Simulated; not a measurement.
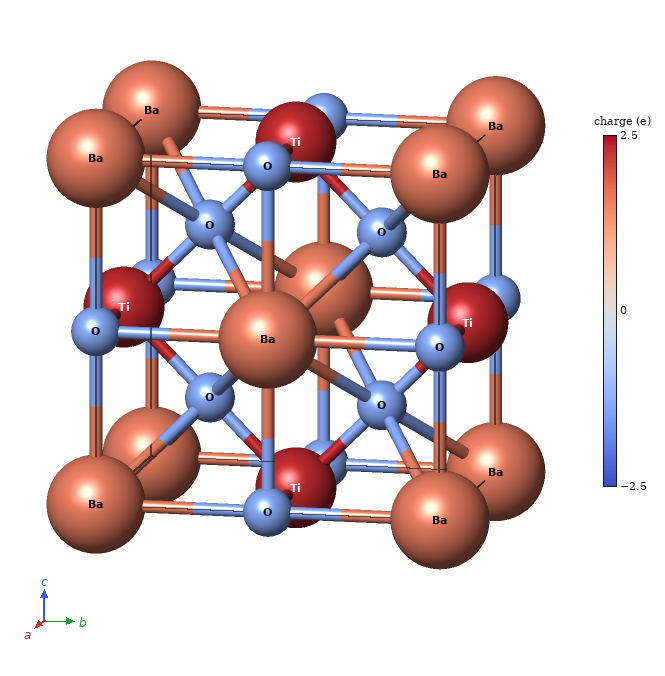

Ball-and-stick representation of a periodic structure, projected slightly off an axis. The edges of the cell (the run's own, in a reduced setting) are marked. The atoms of this BaTiO$_{3}$ cell are coloured by their Bader charge.

Method used: DFT, PAW plane waves, r2SCAN. It ran with E_cut = 500 eV, k-points about 0.23 Å⁻¹ apart, Gaussian smearing of 0.041 eV, no spin polarisation. The pressure of the cell is 11 GPa.

What do the colours say about charge transfer?

Answer. Most positive: Ti; most negative: O. Charges: about Ba +1.6 e; Ti +2.3 e; O -1.3 e.

Origin: a structure as deposited in the Crystallography Open Database, scaled to 96.5 % of the listed volume; unrelaxed. The program was used for an electronic-structure calculation on it.

At this level of theory the cell isn't at rest (compressed, at 11 GPa), so its distances can differ from those at equilibrium, the more so the softer the solid.

Run time: the run behind this (10 atoms in its input) took 96 s of wall time on one thread (processor not recorded). The program was a development build.
